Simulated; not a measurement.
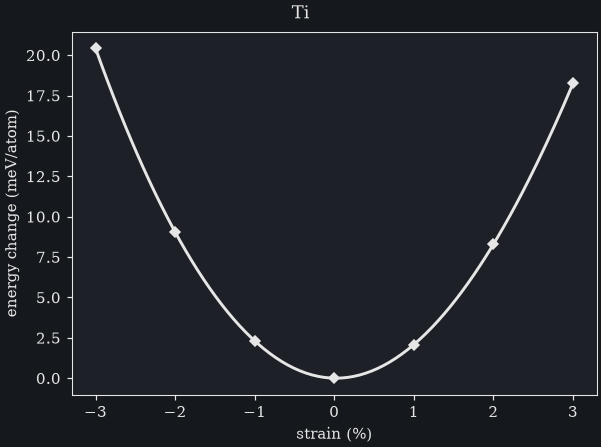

The plot gives the computed energy change against strain for Ti, space group P6_3/mmc (No. 194).

Starting cell:
```yaml
crystal:
  lattice:
    - [2.93846, 0.00000, 0.00000]
    - [-1.46923, 2.54478, 0.00000]
    - [0.00000, 0.00000, 4.65063]
  atoms:
    - { symbol: Ti, position: [0.33333, 0.66667, 0.25000] }
    - { symbol: Ti, position: [0.66667, 0.33333, 0.75000] }
```

How it was computed, with an electronic-structure code: energy, stress and cell of a relaxed crystal along a series of strains, atoms and what the cell freedom names relaxed within the symmetry; stress is positive in compression; plane waves with PAW datasets, Γ-centred k mesh; energies extrapolated to zero smearing. Level: PBE, no spin polarisation.

wave cutoff 420 eV; k mesh 24×24×12; occupations Gaussian; smearing width 0.1 eV; strain kind biaxial in the ab plane; cell freedom length and tilt of c free.

From this curve and the settings, what does the calculation give for the volume change, c/a and stress xx at the same points?

The volume change rises from −3.49 % at strain −3 % to 3.63 % at 3 %. The c/a falls from 1.6736 at strain −3 % to 1.5009 at 3 %. The stress xx falls from 6.35 GPa at strain −3 % to −5.35 GPa at 3 %, and changes sign near 0 %.

```tsv
strain (%)	volume change (%)	c/a	stress xx (GPa)
-3	-3.49	1.6736	6.35
-2	-2.35	1.6421	4.17
-1	-1.20	1.6116	2.07
0	0.00	1.5827	0.03
1	1.21	1.5548	-1.91
2	2.43	1.5276	-3.70
3	3.63	1.5009	-5.35
```

Wall-clock times with 2 atoms in the input: PBE single point, 5.1 s on one thread of Intel Xeon 6975P-C (Granite Rapids); PBE cell relaxation (6 runs), 18 to 22 s each on one thread of AMD EPYC 9R45 (Zen 5). Launch command: `dft run input.yaml --threads 1 --pin off --max-ram 2560MiB --backend cpu --events-out ev --progress --plain --runs-dir out`. This isn't a like-for-like benchmark. The hosts were shared with other jobs. The program was a development build.
